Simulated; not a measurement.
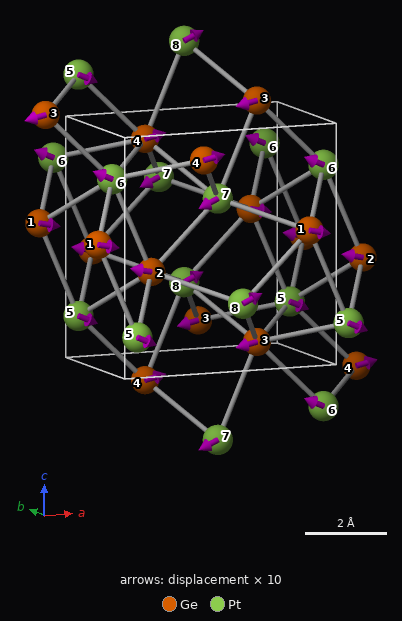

This is a relaxation of a crystal of GePt (set up in Pnma). The starting structure is drawn; purple arrows show the displacements, 10 times their true length.

Style: ball-and-stick. Shown: the cell of the calculation, slightly off an axis.

Level of theory: DFT PBEsol, scalar-relativistic, plane waves, PAW.

The input:
```yaml
crystal:
  lattice:
    - [5.732, 0.0, 0.0]
    - [0.0, 3.701, 0.0]
    - [0.0, 0.0, 6.088]
  atoms:
    - { symbol: Ge, position: [0.805, 0.75, 0.59] }
    - { symbol: Ge, position: [0.195, 0.25, 0.41] }
    - { symbol: Ge, position: [0.695, 0.25, 0.09] }
    - { symbol: Ge, position: [0.305, 0.75, 0.91] }
    - { symbol: Pt, position: [0.99, 0.75, 0.195] }
    - { symbol: Pt, position: [0.01, 0.25, 0.805] }
    - { symbol: Pt, position: [0.51, 0.25, 0.695] }
    - { symbol: Pt, position: [0.49, 0.75, 0.305] }
basis:
  ecutwfc: 420
kpoints:
  mp_grid: { grid: [6, 10, 6] }
hamiltonian:
  xc: pbesol
scf:
  occupations: { method: gaussian, width: 0.1 }
output:
  forces: true
  stress: true
  eigenvalues: true
  write_density: true
  write_potential: true
  elf: true
  volumetric_format: npy
relax:
  adjacent_minimum: "off"
  f_tol: 0.005
  max_steps: 80
  cell: { stress_tol: 0.05 }
```

Run as
```bash
dft run input.yaml --threads 4 --pin off --max-ram 10240MiB --backend cpu --events-out ev --progress --plain --runs-dir out
```

### What did the optimiser do to the structure, and how much energy did it gain?

The largest moves relative to the cell, 0.060 Å, are those of Ge1, Ge2, Ge3 and Ge4. Ge1 goes roughly along [3 0 −1]. Largest moves by element: Ge 0.060 Å, Pt 0.058 Å. Cell: a 5.732 → 5.741 Å (+0.2 %), b 3.701 → 3.700 Å (0.0 %), c 6.088 → 6.092 Å (+0.1 %). Volume +0.2 %. Near-neighbour distances that change, for instance: Ge1–Pt7 2.587 → 2.660 Å, Ge1–Pt6 2.553 → 2.524 Å, Ge1–Pt8 2.504 → 2.486 Å, Ge1–Pt5 2.628 → 2.639 Å. Bond angles that change, for instance: Ge1–Pt6–Ge4 161.1° → 157.3°, Pt5–Ge3–Pt5 91.3° → 88.1°, Ge4–Pt6–Ge4 91.3° → 88.1°. The space group stays Pnma (No. 62). After 5 accepted moves (6 points after the start) the energy has fallen by 8.6 meV per atom. The largest force component goes from 0.36 to 0.00085 eV/Å. The pressure goes from 0.92 to 0.00 GPa. The SCF was repeated once at an unchanged geometry on a basis and grid sized afresh for the cell, which shifted the energy by less than 0.05 meV per atom at most.

Run time: a run of the PBEsol cell relaxation behind this (8 atoms in its input) took 95 s of wall time on 4 threads of Arm Neoverse V2, with a peak memory of 1 GiB. The host was shared, and the program was a development build.
